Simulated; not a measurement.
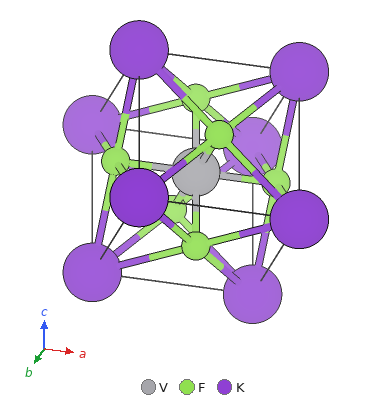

Structure drawing (ball-and-stick), viewed from a general direction. The outline marks the conventional unit cell.

Edges and angles: a = 4.196 Å, b = 4.196 Å, c = 4.196 Å, α = 90.00°, β = 90.00°, γ = 90.00°.

Find the formula by counting the atoms in the cell.

Answer. KVF3. The cell holds 1 K, 1 V, 3 F, counting shared atoms by their share.

Which space group does it belong to?

Answer. Pm-3m (No. 221), with V on 1b, F on 3c and K on 1a.

Name the structure type.

Answer. Cubic perovskite.

What lies around V?

Answer. Six F in an octahedral arrangement at about 2.1 Å.

Describe the connectivity.

Answer. The bonds build a three-dimensional framework.

The picture shows a structure as deposited in the Crystallography Open Database, scaled to 104.8 % of the listed volume; the geometry isn't optimised. A calculation with the program used it as input.

The run behind this (10 atoms in its input) took 55 s of wall time on 2 threads (processor not recorded). The program was a development build.
